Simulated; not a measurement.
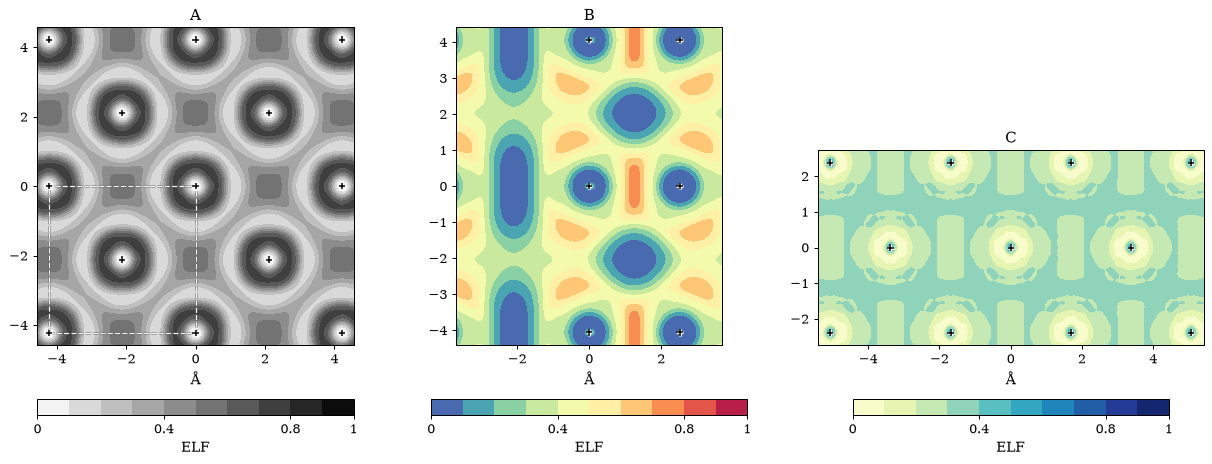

The electron localisation function of 3 systems, each on a plane through atoms (crosses mark nuclei in the plane).

The calculation used DFT PBE, scalar-relativistic, plane waves, PAW.

System 1: Ge, the (11̄0) plane of the conventional cell. Space group P6₃/mmc; a cell that goes back to a database of computed crystals (as listed there, or changed since), not necessarily the ambient phase.

System 2: Ga, the (110) plane of the conventional cell. Space group Im-3m; a generated structure, not necessarily the stable one; computed without spin polarisation.

System 3: Ta, the (010) plane of the conventional cell. Space group Fm-3m; a generated structure, not necessarily the stable one; computed without spin polarisation.

```
CELL_PARAMETERS angstrom
4.22302 0.00000 0.00000
0.00000 4.22302 0.00000
0.00000 0.00000 4.22302
ATOMIC_POSITIONS crystal
Ta 0.00000 0.00000 0.00000
Ta 0.50000 0.50000 0.00000
Ta 0.50000 0.00000 0.50000
Ta 0.00000 0.50000 0.50000
```

### Which map belongs to which system?

Panel A is system 3, Ta: the plane holds Ta. Ta–Ta (2.99 Å): the ELF is about 0.30 at the midpoint. Panel B is system 1, Ge: the plane holds Ge. Ge–Ge (2.51 Å): the ELF peaks at about 0.80 between the atoms. Panel C is system 2, Ga: the plane holds Ga. Ga–Ga (2.92 Å): the ELF is about 0.35 at the midpoint; no localised pair shows between them.

Timing: 3 timed runs behind this took 3.2 to 63 s of wall time each, on one thread of AMD EPYC 7R13 (Zen 3) or Intel Xeon at 2.7 GHz. Launch command: `dft run input.yaml --threads 1 --pin off --max-ram 2560MiB --backend cpu --events-out ev --progress --plain --runs-dir out`. The hosts were shared, and the program was a development build.
